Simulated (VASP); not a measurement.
## A series of single points on WN₂

System: WN₂ (3 atoms in the cell).
Method: Kohn-Sham DFT of a periodic cell, PBE, VASP PAW PBE potentials, recommended, no spin polarisation (VASP 6.6.1).

The 7 runs differ only in the geometry, by an even scaling of the cell at fixed fractional positions. The structure derives from an entry of the Crystallography Open Database.

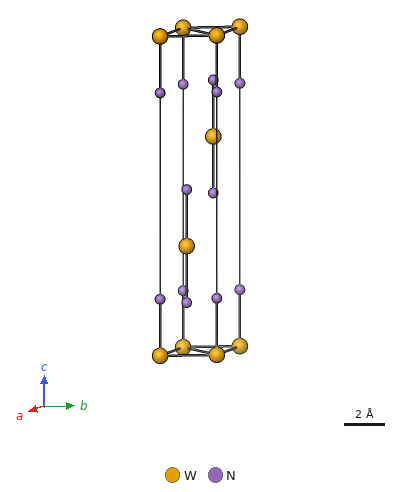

Figure 1. The structure of run 4 (ball-and-stick view of the cell 3 times as large as that of the calculation, set on its symmetry axes, seen slightly off an axis).

### INCAR of run 4
```
PREC     = Accurate       # precision mode
ENCUT    = 520            # plane-wave cutoff, eV
EDIFF    = 1E-7           # SCF threshold, eV
ISMEAR   = -1             # smearing method
SIGMA    = 0.05           # smearing width, eV
LREAL    = F              # projectors in reciprocal space
LASPH    = T              # aspherical terms in the spheres
NELM     = 100            # most SCF steps
ALGO     = Normal         # electronic algorithm
ISIF     = 2              # what is computed and relaxed
LWAVE    = F              # write WAVECAR
LCHARG   = T              # write CHGCAR
GGA      = PE             # functional
LELF     = T              # ELF
LVHAR    = T            
NBANDS   = 19             # bands
```

### KPOINTS of run 4
```
regular mesh
0
Gamma
  11 11 11
```

### POSCAR of run 4
```
WN2
1.0
    1.4450000000      0.8342711390      5.4666666667
   -1.4450000000      0.8342711390      5.4666666667
    0.0000000000     -1.6685422780      5.4666666667
W N
1 2
Direct
    0.0000000000      0.0000000000      0.0000000000
    0.8230000000      0.8230000000      0.8230000000
    0.1770000000      0.1770000000      0.1770000000
```

Command:
```bash
cat potpaw_PBE.64/W_sv/POTCAR potpaw_PBE.64/N/POTCAR > POTCAR
mpirun -np 1 vasp_std > vasp.out
```

Lattice vectors (Å) and fractional positions of run 4:
```
   1.445000    0.834271    5.466667
  -1.445000    0.834271    5.466667
   0.000000   -1.668542    5.466667
W   0.000000  0.000000  0.000000
N   0.823000  0.823000  0.823000
N   0.177000  0.177000  0.177000
```

Run 3 has the same physical settings and fractional positions; its lattice vectors (Å) are:
```
   1.435302    0.828672    5.429977
  -1.435302    0.828672    5.429977
   0.000000   -1.657344    5.429977
```

### Results, with one run withheld

| run | volume per atom (Å³) | free energy per atom, from the lowest run given (meV) | pressure (GPa) |
| --- | --- | --- | --- |
| 1 | 12.390 | 0.00 | −11.73 |
| 2 | 12.653 | 21.25 | −14.41 |
| 3 | 12.917 | ? | ? |
| 4 | 13.180 | 75.98 | −19.00 |
| 5 | 13.444 | 108.61 | −20.93 |
| 6 | 13.708 | 144.24 | −22.64 |
| 7 | 13.971 | 182.53 | −24.15 |

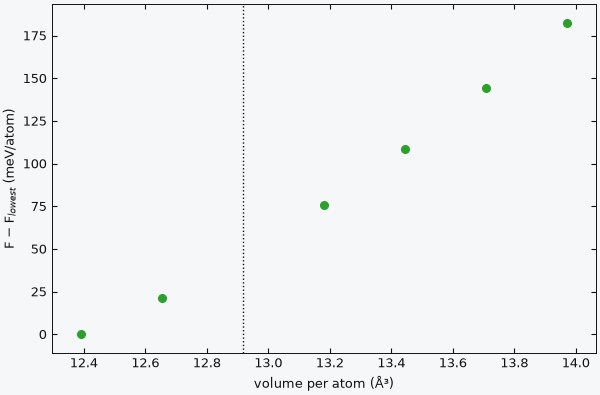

Figure 2. Free energy per atom of the runs given; the dotted line marks run 3.

Estimate the energy of run 3 from the others.

A cubic polynomial in V^(−2/3) (the Birch–Murnaghan form), fitted to the 6 runs given, misses them by at most 0.03 meV per atom. With x = V^(−2/3) − 0.17900 Å⁻², it reads F = 78.847 − 13129 x + 3.849e+05 x² − 3.0783e+05 x³ (meV per atom). At run 3 it gives 46.80 meV per atom, and the run itself gives 46.72. The slope of the fit gives a pressure −dF/dV of −16.67 GPa there, and the run prints −16.83 GPa. The two needn't agree exactly: the fit is approximate, and the printed stress carries an error of its own. The fit has no minimum inside this range.

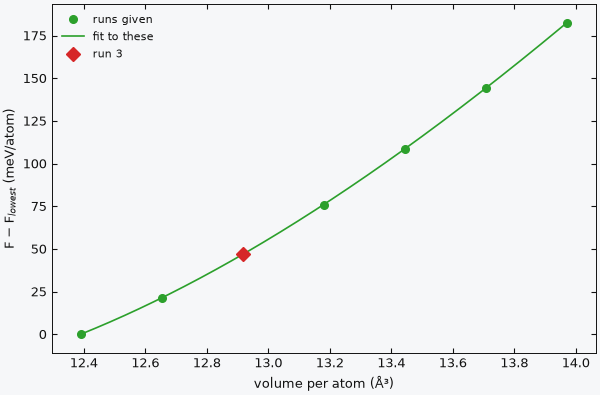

Figure 3. The fit and the withheld run.

### OSZICAR and lines of OUTCAR (run 3)
```
N       E                     dE             d eps       ncg     rms          rms(c)
DAV:   1     0.180935350114E+03    0.18094E+03   -0.12653E+04  5556   0.132E+03
DAV:   2    -0.133802871459E+02   -0.19432E+03   -0.18850E+03  6824   0.365E+02
DAV:   3    -0.227357525664E+02   -0.93555E+01   -0.90838E+01  6456   0.748E+01
DAV:   4    -0.228592474773E+02   -0.12349E+00   -0.12295E+00  5831   0.916E+00
DAV:   5    -0.228602599987E+02   -0.10125E-02   -0.10123E-02  6093   0.872E-01    0.130E+01
DAV:   6    -0.234380224860E+02   -0.57776E+00   -0.32260E+01  6247   0.178E+01    0.909E+00
DAV:   7    -0.215596237065E+02    0.18784E+01   -0.17853E+01  6279   0.113E+01    0.403E+00
DAV:   8    -0.213880885950E+02    0.17154E+00   -0.98818E-01  5734   0.513E+00    0.681E-01
DAV:   9    -0.213879477432E+02    0.14085E-03   -0.12713E-02  5785   0.855E-01    0.344E-01
DAV:  10    -0.213878472385E+02    0.10050E-03   -0.11014E-03  5888   0.299E-01    0.407E-02
DAV:  11    -0.213878529268E+02   -0.56882E-05   -0.97583E-05  5878   0.798E-02    0.304E-02
DAV:  12    -0.213878558741E+02   -0.29473E-05   -0.26788E-05  5850   0.296E-02    0.519E-03
DAV:  13    -0.213878562018E+02   -0.32771E-06   -0.38891E-06  5912   0.126E-02    0.386E-03
DAV:  14    -0.213878559552E+02    0.24662E-06   -0.49613E-07  5956   0.410E-03    0.121E-03
DAV:  15    -0.213878559664E+02   -0.11185E-07   -0.99896E-08  2834   0.149E-03
   1 F= -.21387856E+02 E0= -.21378823E+02  d E =-.180649E-01
[... from OUTCAR:]
  free energy    TOTEN  =       -21.38785597 eV
  energy without entropy =      -21.36979103  energy(sigma->0) =      -21.37882350
 E-fermi :   6.4610     XC(G=0): -11.6227     alpha+bet :-11.9389
  free  energy   TOTEN  =       -21.3878559664 eV
  energy  without entropy=      -21.3697910262  energy(sigma->0) =      -21.37882350
```

Notes: Spin–orbit coupling is left out, which matters for W.

Wall times with 3 atoms in the input: PBE equation of state (6 runs), 3.1 to 4.2 min each; PBE single point, 4.2 min. They ran on one MPI rank of Intel Xeon Platinum 8559C (Emerald Rapids). Each time covers all that its run computed. The hosts were shared with other jobs, which can slow a run.
